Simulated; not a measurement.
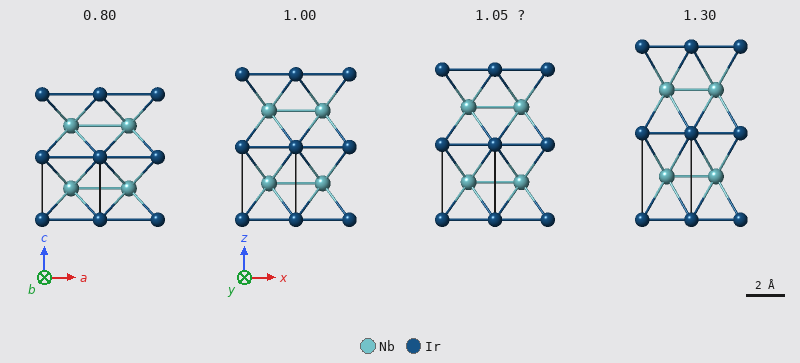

A scan of a crystal of NbIr (P4/mmm): the ratio of the cell's length along z to its lengths across, counted as 1 for the reference, is changed at fixed volume (a c/a path), with the atoms kept at their fractional coordinates. x, y and z are the Cartesian axes of the input. A ball-and-stick model of the cell of the calculation, repeated 2 × 3 × 2 with one cell outlined, seen along the b axis.

Theory: DFT PBE, scalar-relativistic, plane waves, PAW. Set-up: plane-wave cutoff 420 eV; k-point mesh 18 × 18 × 14; occupations gaussian; smearing width 0.15 eV; no spin polarisation. Energies (free energies at the smearing named) are counted from the cell as listed in its source, which wasn't relaxed.

| axial ratio over its reference value | E − E(ref) (meV/atom) |
| --- | --- |
| 0.80 | 296 |
| 0.85 | 182 |
| 0.92 | 53 |
| 0.96 | 13 |
| 1.00 | 0 |
| 1.05 | ? |
| 1.10 | 60 |
| 1.20 | 221 |
| 1.30 | 458 |

> Estimate the missing energy from the other rows, and compare with the calculation.

A straight line between the two neighbours gives 30 meV/atom. A cubic through the four nearest rows (0.96, 1.00, 1.10, 1.20) gives, with Lagrange weights, (−0.2790)(13) + (0.8437)(0) + (0.4821)(60) + (−0.0469)(221) = 15 meV/atom. The calculation gives 17 meV/atom, so the cubic is 2 meV/atom too low and the straight line 13 meV/atom too high, as the curve bends upwards here.

The whole profile:

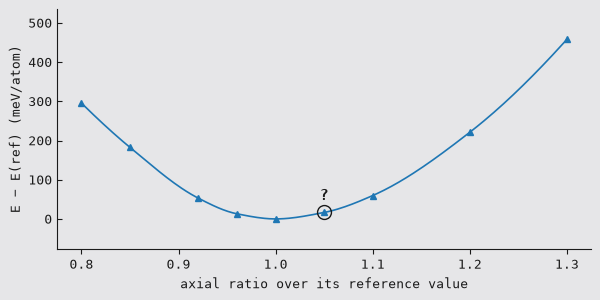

Time and hardware: 9 of the runs behind this (PBE single point; inputs of 2 atoms) took 3.2 to 4.4 s of wall time each (median 3.3 s), on one thread (processor not recorded). The program was a development build.
